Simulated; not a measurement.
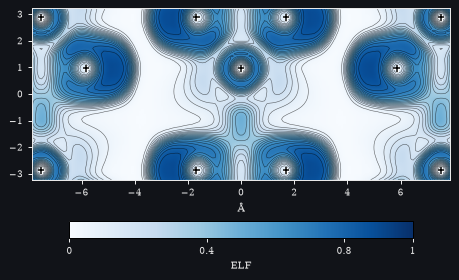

The electron localisation function on a plane through atoms (crosses mark nuclei in the plane).

Computed with an electronic-structure code, DFT PBE, scalar-relativistic, plane waves, PAW.

Candidates:
A. Al17N15 (cell charge −2, with a compensating background) (cell with a defect), a = 7.63 Å, b = 7.63 Å, c = 7.63 Å, α = 109.47°, β = 109.47°, γ = 109.47°. 
B. WSe2, a = 3.32 Å, b = 3.32 Å, c = 15.04 Å, α = 90.00°, β = 90.00°, γ = 120.00°. Space group P6₃/mmc; a cell that goes back to a database of computed crystals (as listed there, or changed since), not necessarily the ambient phase.

> Which system is this?

Candidate B: WSe2 on the (110) plane of the conventional cell, which holds W and Se. W–Se (2.55 Å): the ELF is about 0.55 at the midpoint.

Wall-clock times: PBE relaxation (32 atoms), 24 s on 4 threads; PBE cell relaxation (6 atoms), 85 s on 2 threads. They ran on Arm Neoverse V1. This isn't a like-for-like benchmark. The hosts were shared with other jobs. The program was a development build.
